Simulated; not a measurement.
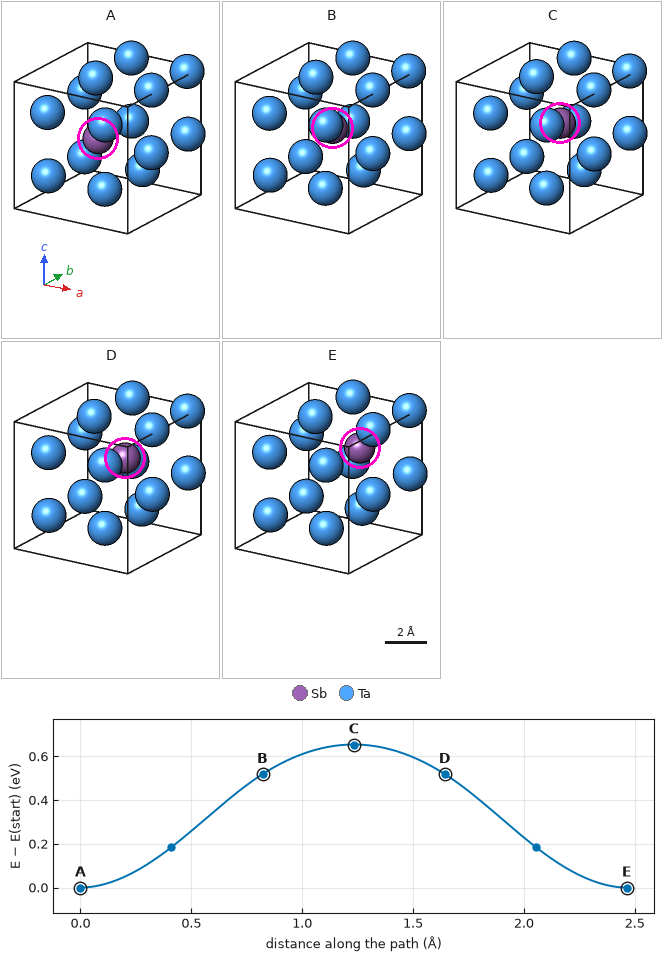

A nudged-elastic-band calculation for a defect cell of composition Ta$_{14}$Sb (15 atoms in the cell). Images are numbered from 0 (start) to 6 (end). Frames A to E are images 0, 2, 3, 4, 6. The picture is a spheres-only view of the simulation cell (origin moved), seen from a free direction. The moving atom is ringed, with any periodic copies.

Theory: DFT PBE, scalar-relativistic, plane waves, PAW.

The input:
```yaml
crystal:
  lattice:
    - [6.6381247865, 0.0, 0.0]
    - [0.0, 6.6381247865, 0.0]
    - [0.0, 0.0, 6.6381247865]
  atoms:
    - { symbol: Sb, position: [0.016294356, 0.016294356, 0.016294356] }
    - { symbol: Ta, position: [0.4943994471, 0.003072502, 0.003072502] }
    - { symbol: Ta, position: [0.003072502, 0.4943994471, 0.003072502] }
    - { symbol: Ta, position: [0.003072502, 0.003072502, 0.4943994471] }
    - { symbol: Ta, position: [0.4985900307, 0.4985900307, -0.0019485894] }
    - { symbol: Ta, position: [0.4985900307, -0.0019485894, 0.4985900307] }
    - { symbol: Ta, position: [0.7437973882, 0.2545514695, 0.2545514695] }
    - { symbol: Ta, position: [-0.0019485894, 0.4985900307, 0.4985900307] }
    - { symbol: Ta, position: [0.2545514695, 0.7437973882, 0.2545514695] }
    - { symbol: Ta, position: [0.2545514695, 0.2545514695, 0.7437973882] }
    - { symbol: Ta, position: [0.4931292809, 0.4931292809, 0.4931292809] }
    - { symbol: Ta, position: [0.7454755892, 0.7454755892, 0.250574755] }
    - { symbol: Ta, position: [0.7454755892, 0.250574755, 0.7454755892] }
    - { symbol: Ta, position: [0.250574755, 0.7454755892, 0.7454755892] }
    - { symbol: Ta, position: [0.7503741795, 0.7503741795, 0.7503741795] }
basis:
  ecutwfc: 420
  xc_grid: 2
kpoints:
  mp_grid: { grid: [4, 4, 4], shift: [0.5, 0.5, 0.5] }
hamiltonian:
  xc: pbe
scf:
  occupations: { method: gaussian, width: 0.1 }
output:
  forces: true
neb:
  images: 5
  f_tol: 0.05
  max_iterations: 70
  order_check: false
  final_atoms:
    - { symbol: Sb, position: [0.2337060245, 0.2337060245, 0.2337060245] }
    - { symbol: Ta, position: [0.5062025369, -0.0045513869, -0.0045513869] }
    - { symbol: Ta, position: [-0.0045513869, 0.5062025369, -0.0045513869] }
    - { symbol: Ta, position: [-0.0045513869, -0.0045513869, 0.5062025369] }
    - { symbol: Ta, position: [0.5045243137, 0.5045243137, -0.0005748992] }
    - { symbol: Ta, position: [0.5045243137, -0.0005748992, 0.5045243137] }
    - { symbol: Ta, position: [0.7556005199, 0.2469274674, 0.2469274674] }
    - { symbol: Ta, position: [-0.0005748992, 0.5045243137, 0.5045243137] }
    - { symbol: Ta, position: [0.2469274674, 0.7556005199, 0.2469274674] }
    - { symbol: Ta, position: [0.2469274674, 0.2469274674, 0.7556005199] }
    - { symbol: Ta, position: [0.4996259004, 0.4996259004, 0.4996259004] }
    - { symbol: Ta, position: [0.7514099796, 0.7514099796, 0.2519484004] }
    - { symbol: Ta, position: [0.7514099796, 0.2519484004, 0.7514099796] }
    - { symbol: Ta, position: [0.2519484004, 0.7514099796, 0.7514099796] }
    - { symbol: Ta, position: [0.7568707696, 0.7568707696, 0.7568707696] }
```

Command:
```bash
dft run input.yaml --threads 4 --pin off --max-ram 8192MiB --backend cpu --events-out ev --progress --plain --runs-dir out
```

**Read off the barrier and say what moves.**

The two ends have the same energy, and the highest point, image 3, lies 0.65 eV above the start. The Sb atom travels furthest, 2.50 Å from end to end, along [1 1 1], on a straight line. At the highest image its nearest neighbour (Ta) is 2.80 Å away, against 2.88 Å at the start, and the surrounding atoms stand up to 0.05 Å off the mean of their end positions. The band converged in 4 iterations. The largest component of the band force went from 0.73 to 0.033 eV/Å. The climbing image converged on the top of the path. Its curvatures weren't checked.

Limits of the set-up: the periodic images lie only 6.6 Å apart, so the values are limited by the cell's size.

Cost: 24 min on 4 threads of Arm Neoverse V1 (shared host), peak memory 4.3 GiB.
